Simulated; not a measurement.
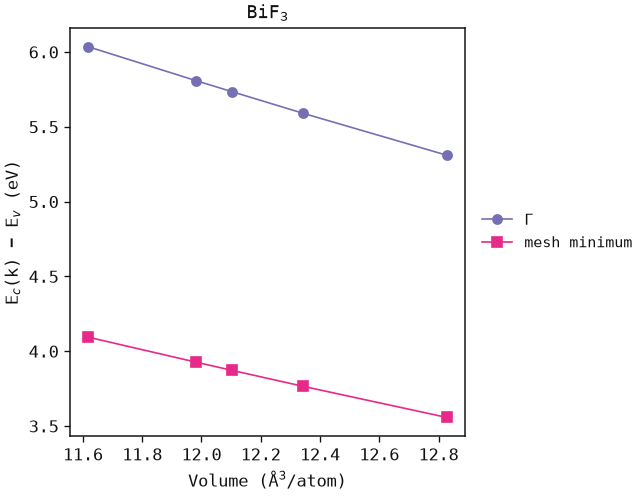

Lowest conduction level at Γ, counted from the valence-band top at W, and the lowest one over the whole k mesh (the mesh minimum, which lies off that point).

System: BiF₃, space group Fm-3m, 4 atoms in the primitive cell. The cell is scaled at fixed shape and fractional positions. Computed with an electronic-structure code: LDA, all-electron LAPW, no spin polarisation, no spin-orbit coupling, 8×8×8 k mesh.

**How does each level move from 11.62 Å³/atom to 12.83 Å³/atom?**

Γ falls by 0.73 eV and the mesh minimum falls by 0.53 eV.

**What are the deformation potentials dE/d ln V?**

Straight lines against ln V have slopes of −7.3 eV at Γ and −5.4 eV at the mesh minimum.

The values:
```csv
volume,Γ (eV),mesh minimum (eV),pressure (GPa)
11.62 Å³/atom,6.04,4.09,−6.4
11.98 Å³/atom,5.81,3.93,−10.1
12.10 Å³/atom,5.74,3.87,−11.2
12.34 Å³/atom,5.59,3.77,−13.2
12.83 Å³/atom,5.31,3.56,−16.6
```

Spin-orbit coupling is left out, which matters for Bi.

Time and hardware: 5 timed runs behind this (inputs of 4 atoms) took 23 to 46 s of wall time each (median 27 s), on one thread of Arm Neoverse V1 or Arm Neoverse V2. The hosts were shared, and the program was a development build.
